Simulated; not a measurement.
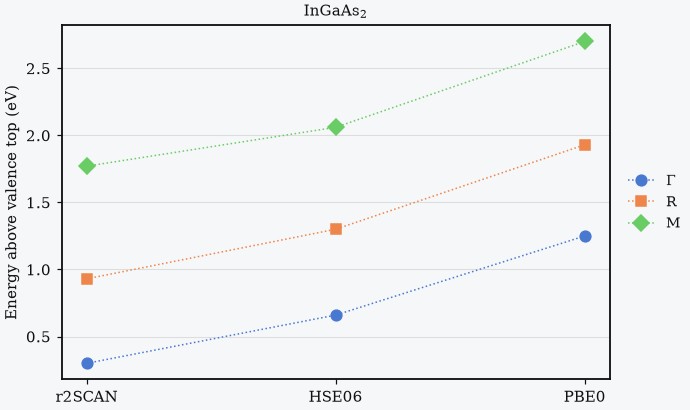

Lowest conduction level at each named k point, counted from the valence-band top at Γ, by several methods on one cell of InGaAs$_{2}$, space group P-4m2, 4 atoms in the cell, relaxed with r2SCAN; a = 4.156 Å, c = 5.914 Å (tetragonal axes). All runs are without spin-orbit coupling and carry no moments. The names follow the standardised cell of this lattice; in reduced coordinates of the cell that was run, R is (0, 0.5, 0.5) and M is (0.5, 0.5, 0).

> Does PBE0 shift these levels rigidly from r2SCAN?

The shifts are +0.95 eV at Γ, +1.00 eV at R and +0.93 eV at M, and at points that aren't plotted +1.08 eV (Z), +1.13 eV (X) and +1.23 eV (A): over the named points that both runs hold, a spread of 0.30 eV on a mean of 1.05 eV, so one shift describes them only roughly.

> How do the methods rank at Γ?

From low to high: r2SCAN 0.30, HSE06 0.66, PBE0 1.25 eV.

> Do the methods agree on which of these conduction levels is lowest?

Yes: all put it at Γ.

```csv
method,program,Γ (eV),R (eV),M (eV)
r2SCAN,unnamed code,0.30,0.93,1.77
HSE06,unnamed code,0.66,1.30,2.06
PBE0,unnamed code,1.25,1.93,2.70
```

Settings. r2SCAN: built-in PAW set, 6×6×4 k mesh, 500 eV cutoff, Fermi-Dirac smearing of 0.02 eV. HSE06: built-in PAW set, 4×4×4 k mesh, 420 eV cutoff, Fermi-Dirac smearing of 0.02 eV. PBE0: built-in PAW set, 4×4×4 k mesh, 420 eV cutoff, fixed occupations.

These are three of the 5 methods that were run on this cell. Spin-orbit coupling is left out, which matters for In and As. The PAW data sets were made with another functional. The cell comes from a database of computed structures, and whether it is the stable form of this composition wasn't checked. HSE06 and PBE0: the k mesh is thin for exact exchange. LDA, GGA and most meta-GGA functionals understate gaps. The names follow the standardised cell of this lattice; in reduced coordinates of the cell that was run, Z is (0, 0, 0.5), X is (0, 0.5, 0) and A is (0.5, 0.5, 0.5).

Wall-clock times with 4 atoms in the input: r2SCAN single point, 13 s on 4 threads of Arm Neoverse V2; HSE06 single point, 2.3 min on 4 threads of Arm Neoverse V2; PBE0 single point, 2.4 min on 2 threads of Arm Neoverse V1. Launch command of the longest: `dft run input.yaml --threads 2 --pin off --max-ram 2211MiB --backend cpu --events-out ev --progress --plain --runs-dir out`. Each time covers all that its run computed. The hosts were shared, and the program was a development build.
